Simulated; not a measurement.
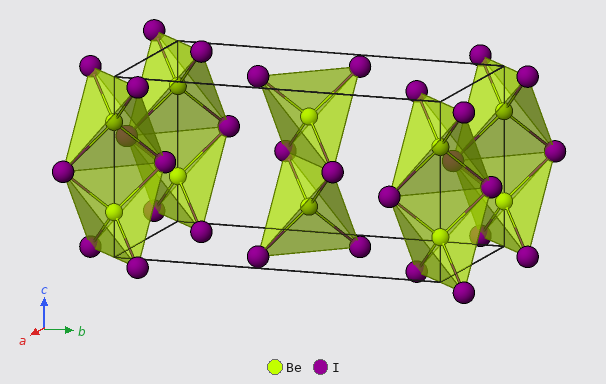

This polyhedral model is shown slightly off an axis. The parallelepiped is the conventional unit cell. Some neighbours outside the box are added.

BeI₂, space group Ibam (No. 72), a = 6.167 Å, b = 11.663 Å, c = 6.181 Å, α = 90.00°, β = 90.00°, γ = 90.00°. Provenance: a structure based on an entry of the Crystallography Open Database. The cell was then strained or its atoms displaced on purpose. The program was used for an electronic-structure calculation on it.

This one geometry was computed with an electronic-structure code (DFT, plane waves, PAW) at three levels of theory: r2SCAN, HSE06 and PBE.

How does the band gap change with the level of theory?

PBE: a gap of 3.94 eV, indirect; r2SCAN: a gap of 4.38 eV, indirect; HSE06: a gap of 4.94 eV, indirect.

Collect the results in a table.

| level | cutoff (eV) | k-mesh of the run's cell | gap (eV) | pressure (GPa) |
| --- | --- | --- | --- | --- |
| r2SCAN | 500 | 6×6×6 | 4.38 | -0.2 |
| HSE06 | 420 | 4×4×4 | 4.94 | -0.4 |
| PBE | 420 | 6×6×6 | 3.94 | 0.2 |

Gaps are taken on the k-mesh, the band path or extra points of each run.

Wall times with 6 atoms in the input: PBE single point, 9.4 s; r2SCAN single point, 21 s; HSE06 single point, 4.6 min. They ran on 4 threads of Arm Neoverse V1. This isn't a like-for-like benchmark. The hosts were shared, and the program was a development build.
